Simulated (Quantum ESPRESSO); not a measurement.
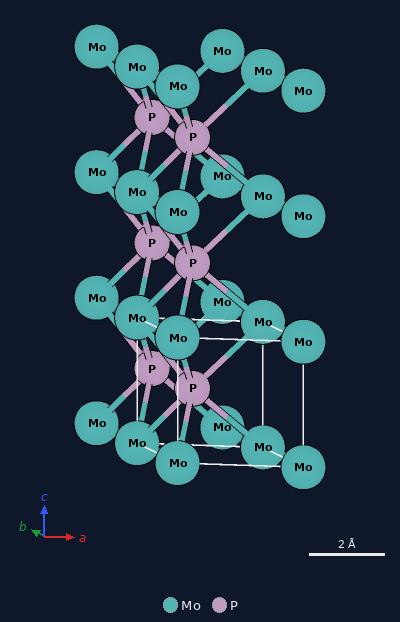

The structure as given in the input (ball-and-stick view of the cell of the calculation, repeated 1 × 2 × 3, seen slightly off an axis). An atom can appear more than once, as a periodic image. Near neighbours in the periodic cell (some may lie outside the picture): Mo has 6 P at 2.64 Å; P has 6 Mo at 2.64 Å.

## Run report: MoP, band-structure run

- system: MoP (P-6m2, 2 atoms in the cell)
- method: Kohn-Sham DFT of a periodic cell, LDA, PseudoDojo 0.4.1 SR LDA standard, spin-polarised (Quantum ESPRESSO 7.5)

The structure derives from an entry of the Crystallography Open Database. The geometry was changed: volume scaled by 1.25.

Output:
```
This program is part of the open-source Quantum ESPRESSO suite
     for quantum simulation of materials; please cite
         "P. Giannozzi et al., J. Phys.:Condens. Matter 21 395502 (2009);
         "P. Giannozzi et al., J. Phys.:Condens. Matter 29 465901 (2017);
         "P. Giannozzi et al., J. Chem. Phys. 152 154105 (2020);
          URL
     in publications or presentations arising from this work. More details at

     Message from routine setup:
     using ibrav=0 with symmetry is DISCOURAGED, use correct ibrav instead

     G-vector sticks info
     --------------------
     sticks:   dense  smooth     PW     G-vecs:    dense   smooth      PW
     Sum         955     955    283                23455    23455    3795

     Using Slab Decomposition

     bravais-lattice index     =            0
     lattice parameter (alat)  =       6.5609  a.u.
     unit-cell volume          =     242.1501 (a.u.)^3
     number of atoms/cell      =            2
     number of atomic types    =            2
     number of electrons       =        19.00
     number of Kohn-Sham states=           19
     kinetic-energy cutoff     =      80.0000  Ry
     charge density cutoff     =     320.0000  Ry
     scf convergence threshold =      4.0E-10
     mixing beta               =       0.3000
     number of iterations used =            8  plain     mixing
     Exchange-correlation= SLA  PW   NOGX NOGC
                           (   1   4   0   0   0   0   0)

     celldm(1)=   6.560886  celldm(2)=   0.000000  celldm(3)=   0.000000
     celldm(4)=   0.000000  celldm(5)=   0.000000  celldm(6)=   0.000000

     crystal axes: (cart. coord. in units of alat)
               a(1) = (   1.000000   0.000000   0.000000 )
               a(2) = (  -0.500000   0.866025   0.000000 )
               a(3) = (   0.000000   0.000000   0.990071 )

     reciprocal axes: (cart. coord. in units 2 pi/alat)
               b(1) = (  1.000000  0.577350 -0.000000 )
               b(2) = (  0.000000  1.154701  0.000000 )
               b(3) = (  0.000000 -0.000000  1.010028 )

     PseudoPot. # 1 for Mo read from file:
     Mo.upf
     Pseudo is Norm-conserving + core correction, Zval = 14.0
     Generated using ONCVPSP code by D. R. Hamann
     Using radial grid of 1602 points,  6 beta functions with:
                l(1) =   0
                l(2) =   0
                l(3) =   1
                l(4) =   1
                l(5) =   2
                l(6) =   2

     PseudoPot. # 2 for P  read from file:
     P.upf
     Pseudo is Norm-conserving + core correction, Zval =  5.0
     Generated using ONCVPSP code by D. R. Hamann
     Using radial grid of 1298 points,  6 beta functions with:
                l(1) =   0
                l(2) =   0
                l(3) =   1
                l(4) =   1
                l(5) =   2
                l(6) =   2

     atomic species   valence    mass     pseudopotential
     Mo               14.00    95.95000     Mo( 1.00)
     P                 5.00    30.97380     P ( 1.00)

     Starting magnetic structure
     atomic species   magnetization
     Mo              0.071
     P               0.000

     12 Sym. Ops. (no inversion) found

   Cartesian axes

     site n.     atom                  positions (alat units)
         1        Mo     tau(   1) = (   0.0000000   0.0000000   0.0000000  )
         2        P      tau(   2) = (  -0.0000000   0.5773503   0.4950357  )

     number of k points=    70  Fermi-Dirac smearing, width (Ry)=  0.0073
                       cart. coord. in units 2pi/alat
        k(    1) = (   0.0000000   0.0000000   0.0000000), wk =   0.0012500
        k(    2) = (   0.0000000   0.0000000   0.1262535), wk =   0.0025000
        k(    3) = (   0.0000000   0.0000000   0.2525071), wk =   0.0025000
        k(    4) = (   0.0000000   0.0000000   0.3787606), wk =   0.0025000
        k(    5) = (   0.0000000   0.0000000  -0.5050141), wk =   0.0012500
        k(    6) = (   0.0000000   0.1154701   0.0000000), wk =   0.0075000
        k(    7) = (   0.0000000   0.1154701   0.1262535), wk =   0.0150000
        k(    8) = (   0.0000000   0.1154701   0.2525071), wk =   0.0150000
        k(    9) = (   0.0000000   0.1154701   0.3787606), wk =   0.0150000
        k(   10) = (   0.0000000   0.1154701  -0.5050141), wk =   0.0075000
        k(   11) = (   0.0000000   0.2309401   0.0000000), wk =   0.0075000
        k(   12) = (   0.0000000   0.2309401   0.1262535), wk =   0.0150000
        k(   13) = (   0.0000000   0.2309401   0.2525071), wk =   0.0150000
        k(   14) = (   0.0000000   0.2309401   0.3787606), wk =   0.0150000
        k(   15) = (   0.0000000   0.2309401  -0.5050141), wk =   0.0075000
        k(   16) = (   0.0000000   0.3464102   0.0000000), wk =   0.0075000
        k(   17) = (   0.0000000   0.3464102   0.1262535), wk =   0.0150000
        k(   18) = (   0.0000000   0.3464102   0.2525071), wk =   0.0150000
        k(   19) = (   0.0000000   0.3464102   0.3787606), wk =   0.0150000
        k(   20) = (   0.0000000   0.3464102  -0.5050141), wk =   0.0075000
        k(   21) = (   0.0000000   0.4618802   0.0000000), wk =   0.0075000
        k(   22) = (   0.0000000   0.4618802   0.1262535), wk =   0.0150000
        k(   23) = (   0.0000000   0.4618802   0.2525071), wk =   0.0150000
        k(   24) = (   0.0000000   0.4618802   0.3787606), wk =   0.0150000
        k(   25) = (   0.0000000   0.4618802  -0.5050141), wk =   0.0075000
        k(   26) = (   0.0000000  -0.5773503   0.0000000), wk =   0.0037500
        k(   27) = (   0.0000000  -0.5773503   0.1262535), wk =   0.0075000
        k(   28) = (   0.0000000  -0.5773503   0.2525071), wk =   0.0075000
        k(   29) = (   0.0000000  -0.5773503   0.3787606), wk =   0.0075000
        k(   30) = (   0.0000000  -0.5773503  -0.5050141), wk =   0.0037500
        k(   31) = (   0.1000000   0.1732051   0.0000000), wk =   0.0075000
        k(   32) = (   0.1000000   0.1732051   0.1262535), wk =   0.0150000
        k(   33) = (   0.1000000   0.1732051   0.2525071), wk =   0.0150000
        k(   34) = (   0.1000000   0.1732051   0.3787606), wk =   0.0150000
        k(   35) = (   0.1000000   0.1732051  -0.5050141), wk =   0.0075000
        k(   36) = (   0.1000000   0.2886751   0.0000000), wk =   0.0150000
        k(   37) = (   0.1000000   0.2886751   0.1262535), wk =   0.0300000
        k(   38) = (   0.1000000   0.2886751   0.2525071), wk =   0.0300000
        k(   39) = (   0.1000000   0.2886751   0.3787606), wk =   0.0300000
        k(   40) = (   0.1000000   0.2886751  -0.5050141), wk =   0.0150000
        k(   41) = (   0.1000000   0.4041452   0.0000000), wk =   0.0150000
        k(   42) = (   0.1000000   0.4041452   0.1262535), wk =   0.0300000
        k(   43) = (   0.1000000   0.4041452   0.2525071), wk =   0.0300000
        k(   44) = (   0.1000000   0.4041452   0.3787606), wk =   0.0300000
        k(   45) = (   0.1000000   0.4041452  -0.5050141), wk =   0.0150000
        k(   46) = (   0.1000000   0.5196152   0.0000000), wk =   0.0150000
        k(   47) = (   0.1000000   0.5196152   0.1262535), wk =   0.0300000
        k(   48) = (   0.1000000   0.5196152   0.2525071), wk =   0.0300000
        k(   49) = (   0.1000000   0.5196152   0.3787606), wk =   0.0300000
        k(   50) = (   0.1000000   0.5196152  -0.5050141), wk =   0.0150000
        k(   51) = (   0.2000000   0.3464102   0.0000000), wk =   0.0075000
        k(   52) = (   0.2000000   0.3464102   0.1262535), wk =   0.0150000
        k(   53) = (   0.2000000   0.3464102   0.2525071), wk =   0.0150000
        k(   54) = (   0.2000000   0.3464102   0.3787606), wk =   0.0150000
        k(   55) = (   0.2000000   0.3464102  -0.5050141), wk =   0.0075000
        k(   56) = (   0.2000000   0.4618802   0.0000000), wk =   0.0150000
        k(   57) = (   0.2000000   0.4618802   0.1262535), wk =   0.0300000
        k(   58) = (   0.2000000   0.4618802   0.2525071), wk =   0.0300000
        k(   59) = (   0.2000000   0.4618802   0.3787606), wk =   0.0300000
        k(   60) = (   0.2000000   0.4618802  -0.5050141), wk =   0.0150000
        k(   61) = (   0.2000000   0.5773503   0.0000000), wk =   0.0075000
        k(   62) = (   0.2000000   0.5773503   0.1262535), wk =   0.0150000
        k(   63) = (   0.2000000   0.5773503   0.2525071), wk =   0.0150000
        k(   64) = (   0.2000000   0.5773503   0.3787606), wk =   0.0150000
        k(   65) = (   0.2000000   0.5773503  -0.5050141), wk =   0.0075000
        k(   66) = (   0.3000000   0.5196152   0.0000000), wk =   0.0075000
        k(   67) = (   0.3000000   0.5196152   0.1262535), wk =   0.0150000
        k(   68) = (   0.3000000   0.5196152   0.2525071), wk =   0.0150000
        k(   69) = (   0.3000000   0.5196152   0.3787606), wk =   0.0150000
        k(   70) = (   0.3000000   0.5196152  -0.5050141), wk =   0.0075000

     Dense  grid:    23455 G-vectors     FFT dimensions: (  40,  40,  40)

     Generating pointlists ...
     new r_m :   0.3137 (alat units)  2.0583 (a.u.) for type    1
     new r_m :   0.3137 (alat units)  2.0583 (a.u.) for type    2

     Initial potential from superposition of free atoms

     starting charge      18.9988, renormalised to      19.0000
     Starting wfcs are   14 randomized atomic wfcs +    5 random wfcs

     Self-consistent Calculation

     iteration #  1     ecut=    80.00 Ry     beta= 0.30
     Davidson diagonalization with overlap
     ethr =  1.00E-02,  avg # of iterations =  5.3

     total energy              =    -154.59655017 Ry
     estimated scf accuracy    <       0.38793622 Ry

     total magnetization       =     0.30 Bohr mag/cell
     absolute magnetization    =     0.36 Bohr mag/cell

     iteration #  2     ecut=    80.00 Ry     beta= 0.30
     Davidson diagonalization with overlap
     ethr =  2.04E-03,  avg # of iterations =  1.4

     total energy              =    -154.67551670 Ry
     estimated scf accuracy    <       0.03596515 Ry

     total magnetization       =     0.21 Bohr mag/cell
     absolute magnetization    =     0.32 Bohr mag/cell

     iteration #  3     ecut=    80.00 Ry     beta= 0.30
     Davidson diagonalization with overlap
     ethr =  1.89E-04,  avg # of iterations =  2.4

     total energy              =    -154.67995754 Ry
     estimated scf accuracy    <       0.00792593 Ry

     total magnetization       =     0.19 Bohr mag/cell
     absolute magnetization    =     0.27 Bohr mag/cell

     iteration #  4     ecut=    80.00 Ry     beta= 0.30
     Davidson diagonalization with overlap
     ethr =  4.17E-05,  avg # of iterations =  2.4

     total energy              =    -154.68124749 Ry
     estimated scf accuracy    <       0.00088235 Ry

     total magnetization       =     0.10 Bohr mag/cell
     absolute magnetization    =     0.16 Bohr mag/cell

     iteration #  5     ecut=    80.00 Ry     beta= 0.30
     Davidson diagonalization with overlap
     ethr =  4.64E-06,  avg # of iterations =  3.4

     total energy              =    -154.68154126 Ry
     estimated scf accuracy    <       0.00049230 Ry

     total magnetization       =     0.06 Bohr mag/cell
     absolute magnetization    =     0.10 Bohr mag/cell

     iteration #  6     ecut=    80.00 Ry     beta= 0.30
     Davidson diagonalization with overlap
     ethr =  2.59E-06,  avg # of iterations =  1.6

     total energy              =    -154.68172862 Ry
     estimated scf accuracy    <       0.00022112 Ry

     total magnetization       =     0.02 Bohr mag/cell
     absolute magnetization    =     0.05 Bohr mag/cell

     iteration #  7     ecut=    80.00 Ry     beta= 0.30
     Davidson diagonalization with overlap
     ethr =  1.16E-06,  avg # of iterations =  1.3

     total energy              =    -154.68178818 Ry
     estimated scf accuracy    <       0.00000518 Ry

     total magnetization       =     0.01 Bohr mag/cell
     absolute magnetization    =     0.02 Bohr mag/cell

     iteration #  8     ecut=    80.00 Ry     beta= 0.30
     Davidson diagonalization with overlap
     ethr =  2.73E-08,  avg # of iterations =  2.0

     total energy              =    -154.68178768 Ry
     estimated scf accuracy    <       0.00001824 Ry

     total magnetization       =     0.00 Bohr mag/cell
     absolute magnetization    =     0.01 Bohr mag/cell

     iteration #  9     ecut=    80.00 Ry     beta= 0.30
     Davidson diagonalization with overlap
     ethr =  2.73E-08,  avg # of iterations =  2.1

     total energy              =    -154.68179305 Ry
     estimated scf accuracy    <       0.00000220 Ry

     total magnetization       =    -0.00 Bohr mag/cell
     absolute magnetization    =     0.00 Bohr mag/cell

     iteration # 10     ecut=    80.00 Ry     beta= 0.30
     Davidson diagonalization with overlap
     ethr =  1.16E-08,  avg # of iterations =  1.0

     total energy              =    -154.68179341 Ry
     estimated scf accuracy    <          9.2E-09 Ry

     total magnetization       =     0.00 Bohr mag/cell
     absolute magnetization    =     0.00 Bohr mag/cell

     iteration # 11     ecut=    80.00 Ry     beta= 0.30
     Davidson diagonalization with overlap
     ethr =  4.84E-11,  avg # of iterations =  2.4

     total energy              =    -154.68179342 Ry
     estimated scf accuracy    <          1.6E-09 Ry

     total magnetization       =     0.00 Bohr mag/cell
     absolute magnetization    =     0.00 Bohr mag/cell

     iteration # 12     ecut=    80.00 Ry     beta= 0.30
     Davidson diagonalization with overlap
     ethr =  8.31E-12,  avg # of iterations =  2.0

     Magnetic moment per site  (integrated on atomic sphere of radius R)
     atom   1 (R=0.314)  charge= 11.3033  magn=  0.0000
     atom   2 (R=0.314)  charge=  3.4989  magn= -0.0000

     End of self-consistent calculation

     Number of k-points >= 100: set verbosity='high' to print the bands.

     the Fermi energy is    12.9163 ev

!    total energy              =    -154.68179342 Ry
     estimated scf accuracy    <          1.3E-10 Ry
     smearing contrib. (-TS)   =      -0.00267672 Ry
     internal energy E=F+TS    =    -154.67911670 Ry

     The total energy is F=E-TS. E is the sum of the following terms:
     one-electron contribution =     -41.30398844 Ry
     hartree contribution      =      28.39417516 Ry
     xc contribution           =     -24.41355142 Ry
     ewald contribution        =    -117.35575199 Ry

     total magnetization       =    -0.00 Bohr mag/cell
     absolute magnetization    =     0.00 Bohr mag/cell

     convergence has been achieved in  12 iterations

     Forces acting on atoms (cartesian axes, Ry/au):

     atom    1 type  1   force =     0.00000000    0.00000000    0.00000000
     atom    2 type  2   force =     0.00000000    0.00000000    0.00000000

     Total force =     0.000000     Total SCF correction =     0.000000

     Computing stress (Cartesian axis) and pressure

          total   stress  (Ry/bohr**3)                   (kbar)     P=     -359.24
  -0.00221871   0.00000000   0.00000000         -326.38        0.00        0.00
   0.00000000  -0.00221871   0.00000000            0.00     -326.38        0.00
   0.00000000  -0.00000000  -0.00288879            0.00       -0.00     -424.96

=------------------------------------------------------------------------------=
   JOB DONE.
=------------------------------------------------------------------------------=
```

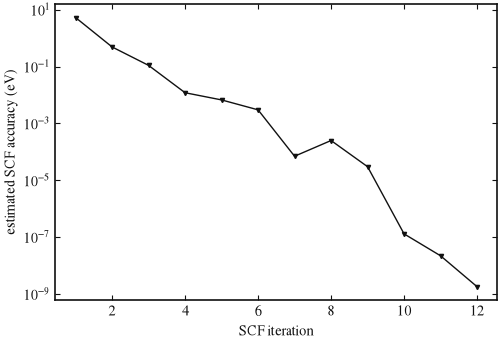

Convergence of the self-consistent field: estimated SCF accuracy against the iteration. The field takes 12 iterations in all.

This output came from the following input.

Input:
```
&CONTROL
  calculation = 'scf'
  prefix = 'pwscf'
  outdir = './tmp'
  pseudo_dir = './pseudo'
  tprnfor = .true.
  tstress = .true.
  disk_io = 'low'
/
&SYSTEM
  ibrav = 0
  A = 3.4718715
  nat = 2
  ntyp = 2
  ecutwfc = 80
  nbnd = 19
  occupations = 'smearing'
  smearing = 'fd'
  degauss = 0.00734986
  nspin = 2
  starting_magnetization(1) = 0.0714
  starting_magnetization(2) = 0
/
&ELECTRONS
  conv_thr = 4d-10
  electron_maxstep = 120
  mixing_beta = 0.3
/
ATOMIC_SPECIES
Mo    95.9500 Mo.upf
P     30.9738 P.upf
CELL_PARAMETERS alat
   1.0000000009    0.0000000000    0.0000000000
  -0.5000000004    0.8660254045    0.0000000000
   0.0000000000    0.0000000000    0.9900713629
ATOMIC_POSITIONS alat
Mo     0.0000000000    0.0000000000    0.0000000000
P     -0.0000000001    0.5773502697    0.4950356815
K_POINTS automatic
10 10 8 0 0 0
```

File bands.in:
```
&CONTROL
  calculation = 'bands'
  prefix = 'pwscf'
  outdir = './tmp'
  pseudo_dir = './pseudo'
  disk_io = 'low'
  verbosity = 'high'
/
&SYSTEM
  ibrav = 0
  A = 3.4718715
  nat = 2
  ntyp = 2
  ecutwfc = 80
  nbnd = 19
  occupations = 'smearing'
  smearing = 'fd'
  degauss = 0.00734986
  nspin = 2
  starting_magnetization(1) = 0.0714
  starting_magnetization(2) = 0
/
&ELECTRONS
  conv_thr = 1d-08
  electron_maxstep = 120
  mixing_beta = 0.3
  diago_full_acc = .true.
/
ATOMIC_SPECIES
Mo    95.9500 Mo.upf
P     30.9738 P.upf
CELL_PARAMETERS alat
   1.0000000009    0.0000000000    0.0000000000
  -0.5000000004    0.8660254045    0.0000000000
   0.0000000000    0.0000000000    0.9900713629
ATOMIC_POSITIONS alat
Mo     0.0000000000    0.0000000000    0.0000000000
P     -0.0000000001    0.5773502697    0.4950356815
K_POINTS crystal
60
 0.0000000000  0.0000000000  0.0000000000 1
 0.0833333333  0.0000000000  0.0000000000 1
 0.1666666667  0.0000000000  0.0000000000 1
 0.2500000000  0.0000000000  0.0000000000 1
 0.3333333333  0.0000000000  0.0000000000 1
 0.4166666667  0.0000000000  0.0000000000 1
 0.5000000000  0.0000000000  0.0000000000 1
 0.4444444444  0.1111111111  0.0000000000 1
 0.3888888889  0.2222222222  0.0000000000 1
 0.3333333333  0.3333333333  0.0000000000 1
 0.2916666667  0.2916666667  0.0000000000 1
 0.2500000000  0.2500000000  0.0000000000 1
 0.2083333333  0.2083333333  0.0000000000 1
 0.1666666667  0.1666666667  0.0000000000 1
 0.1250000000  0.1250000000  0.0000000000 1
 0.0833333333  0.0833333333  0.0000000000 1
 0.0416666667  0.0416666667  0.0000000000 1
 0.0000000000  0.0000000000  0.0000000000 1
 0.0000000000  0.0000000000  0.0833333333 1
 0.0000000000  0.0000000000  0.1666666667 1
 0.0000000000  0.0000000000  0.2500000000 1
 0.0000000000  0.0000000000  0.3333333333 1
 0.0000000000  0.0000000000  0.4166666667 1
 0.0000000000  0.0000000000  0.5000000000 1
 0.0714285714  0.0000000000  0.5000000000 1
 0.1428571429  0.0000000000  0.5000000000 1
 0.2142857143  0.0000000000  0.5000000000 1
 0.2857142857  0.0000000000  0.5000000000 1
 0.3571428571  0.0000000000  0.5000000000 1
 0.4285714286  0.0000000000  0.5000000000 1
 0.5000000000  0.0000000000  0.5000000000 1
 0.4583333333  0.0833333333  0.5000000000 1
 0.4166666667  0.1666666667  0.5000000000 1
 0.3750000000  0.2500000000  0.5000000000 1
 0.3333333333  0.3333333333  0.5000000000 1
 0.2962962963  0.2962962963  0.5000000000 1
 0.2592592593  0.2592592593  0.5000000000 1
 0.2222222222  0.2222222222  0.5000000000 1
 0.1851851852  0.1851851852  0.5000000000 1
 0.1481481481  0.1481481481  0.5000000000 1
 0.1111111111  0.1111111111  0.5000000000 1
 0.0740740741  0.0740740741  0.5000000000 1
 0.0370370370  0.0370370370  0.5000000000 1
 0.0000000000  0.0000000000  0.5000000000 1
 0.5000000000  0.0000000000  0.5000000000 1
 0.5000000000  0.0000000000  0.4285714286 1
 0.5000000000  0.0000000000  0.3571428571 1
 0.5000000000  0.0000000000  0.2857142857 1
 0.5000000000  0.0000000000  0.2142857143 1
 0.5000000000  0.0000000000  0.1428571429 1
 0.5000000000  0.0000000000  0.0714285714 1
 0.5000000000  0.0000000000  0.0000000000 1
 0.3333333333  0.3333333333  0.0000000000 1
 0.3333333333  0.3333333333  0.0714285714 1
 0.3333333333  0.3333333333  0.1428571429 1
 0.3333333333  0.3333333333  0.2142857143 1
 0.3333333333  0.3333333333  0.2857142857 1
 0.3333333333  0.3333333333  0.3571428571 1
 0.3333333333  0.3333333333  0.4285714286 1
 0.3333333333  0.3333333333  0.5000000000 1
```

Run as:
```bash
OMP_NUM_THREADS=1 pw.x -in pw.in > pw.out
OMP_NUM_THREADS=1 pw.x -in bands.in > bands.out
```

Results in brief:

| quantity | value |
| --- | --- |
| outcome | converged |
| space group (tolerance 0.01 Å) | P-6m2 (187) |
| electrons treated | 19 |
| free energy | −2104.5530 eV |
| Fermi energy | 12.916 eV |
| gap on the k-point mesh | none (metallic) |
| net moment of the cell | 0.00 μB |
| integrated absolute moment | 0.00 μB |
| pressure | −35.92 GPa |
| largest force (length of the vector) | under 0.001 eV/Å |
| hardware | 1 thread of Intel Xeon @ 2.80GHz (Skylake/Cascade Lake), 24 GiB of memory available, shared host |
| wall time | 2.1 min |
| peak memory | 0.18 GiB |

The cell is under a tension of 36 GPa at this level, so it is not at its equilibrium volume.
